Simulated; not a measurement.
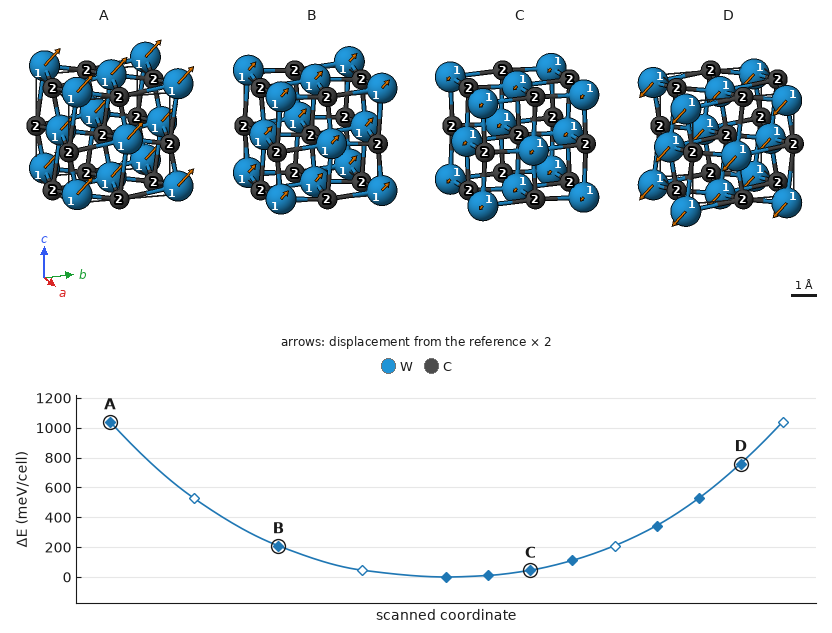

Frames of a one-coordinate scan of a crystal of WC (Fm-3m). Hollow markers are points alike by symmetry, not computed again. A ball-and-stick model of the conventional cell (4 times the calculation's cell), seen slightly off an axis. Orange arrows: displacements from the reference. Lengths and directions refer to the drawn axes.

These are results of DFT r2SCAN, scalar-relativistic, plane waves, PAW, not measurements. Settings: plane-wave cutoff 500 eV; k-point mesh 18 × 18 × 18; occupations gaussian; smearing width 0.15 eV; no spin polarisation. Energies (free energies at the smearing named) are counted from the cell as listed in its source, which wasn't relaxed.

Which coordinate changes from frame to frame?

Answer. The whole W sublattice is shifted rigidly, towards the nearest copy of atom 1 (W) at 3.101 Å, all else fixed. In the frames the displacement is −0.50 Å (A), −0.25 Å (B), 0.125 Å (C), 0.4375 Å (D). The lowest computed point lies at the displacement 0.00 Å (0 meV/cell). At the ends of the scan the energy is 1040 meV/cell (−0.50 Å) and 1040 meV/cell (0.50 Å). A fit over the points gives a curvature at zero of about 5.8 eV/Å² per cell. The well is symmetric. At the highest point the shortest interatomic distance is 1.87 Å, against 2.19 Å in the reference. The distortion takes the space group from Fm-3m to Imm2.

Timing: 9 of the runs behind this (r2SCAN single point; inputs of 2 atoms) needed 12 to 52 s of wall time each (median 28 s), on one thread of AMD EPYC 7R43 (Zen 3) or Intel Xeon at 2.7 GHz. Launch command: `dft run input.yaml --threads 1 --pin off --max-ram 2560MiB --backend cpu --events-out ev --progress --plain --runs-dir out`. The hosts were shared with other jobs. The program was a development build.
